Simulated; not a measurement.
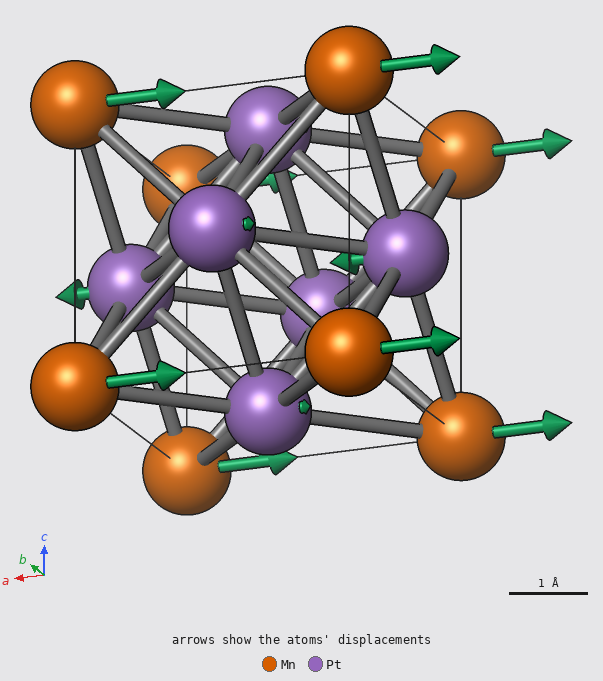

One vibrational mode of solid MnPt$_{3}$ at the zone centre. The green arrows are the displacements of the atoms (eigenvector over the root of the mass), of arbitrary overall length and sign. A ball-and-stick model of the cell of the calculation, seen from a free direction.

Theory: DFT LDA, scalar-relativistic, plane waves, PAW. (plane-wave cutoff 420 eV; k-point mesh 12 × 12 × 12; occupations gaussian; smearing width 0.2 eV; collinear spin)

The frequencies depend somewhat on the k-mesh and the smearing.

**Give the symmetry, activity and frequency of this mode.**

This is the T₁u mode (triply degenerate; one member of the set is drawn) at 176 cm⁻¹, optical level 2 of 3, counted from below, infrared-active by symmetry. All motion is along a; the kinetic energy is shared as Pt 55 %, Mn 45 %. In this calculation the crystal has no gap, so free carriers would screen its infrared response.

The LDA phonon run behind this took 4.2 min (wall time) on 2 threads of virtual AMD Turin (Zen 5), with a peak memory of 3.5 GiB. The host was shared, so the time is rough. The program was a development build.
